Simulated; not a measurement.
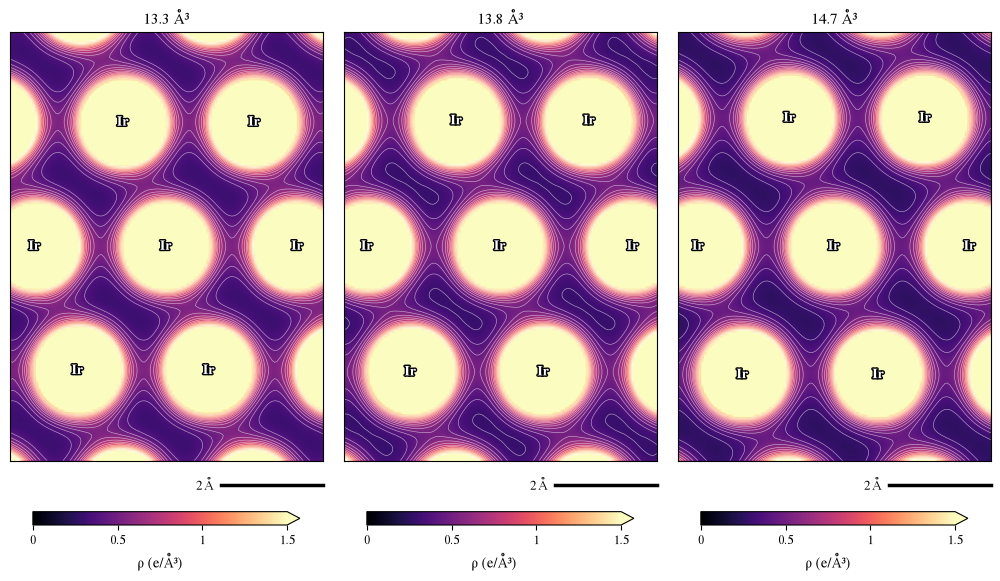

Ir. The valence electron density of cells scaled evenly to different volumes (given per atom above each panel), on the (111) plane of each (indices in the axes of the cell below), at one length scale and on one colour scale.

Computed without spin polarisation; PAW files of the earlier set (soft_1).

The calculation used DFT PBE, scalar-relativistic, plane waves, PAW.

In a PAW calculation such maps are meaningful between the atoms, not at the nuclei.

The largest cell:

```cif
data_structure
_symmetry_space_group_name_H-M 'P 1'
_symmetry_Int_Tables_number 1
_cell_length_a 2.7296
_cell_length_b 2.7296
_cell_length_c 3.1663
_cell_angle_alpha 54.550
_cell_angle_beta 54.550
_cell_angle_gamma 70.900
_cell_volume 15.65
loop_
_atom_site_label
_atom_site_type_symbol
_atom_site_fract_x
_atom_site_fract_y
_atom_site_fract_z
_atom_site_occupancy
Ir1 Ir 0.00000 0.00000 0.00000 1
```

| volume (Å³/atom) | Ir–Ir contact in the plane (Å) | ρ at its midpoint (e/Å³) | pressure (GPa) | 
| --- | --- | --- | --- |
| 13.33 | 2.588 | 0.543 | 50.1 | 
| 13.80 | 2.617 | 0.514 | 32.9 | 
| 14.26 | 2.646 | ? | ? | 
| 14.73 | 2.675 | 0.466 | 6.9 | 
| 15.65 | 2.730 | 0.423 | −11.1 | 

### What values belong in the row with question marks?

Over the known rows ln ρ falls by 1.75 per Å of Ir–Ir distance (a least-squares line), which gives 0.490 e/Å³ at 2.646 Å; the calculation gives 0.489 e/Å³. For the pressure, a straight line in volume between the neighbouring rows gives 20.0 GPa; the calculation gives 18.7, lower because pressure rises ever faster on compression.

Cost: 5 timed runs behind this (PBE single point) took 3.8 to 4.2 s of wall time each (median 4 s), on one thread of AMD EPYC 9R45 (Zen 5). Launch command: `dft run input.yaml --threads 1 --pin off --max-ram 2048MiB --backend cpu --events-out ev --progress --plain --runs-dir out`. The hosts were shared with other jobs. The program was a development build.
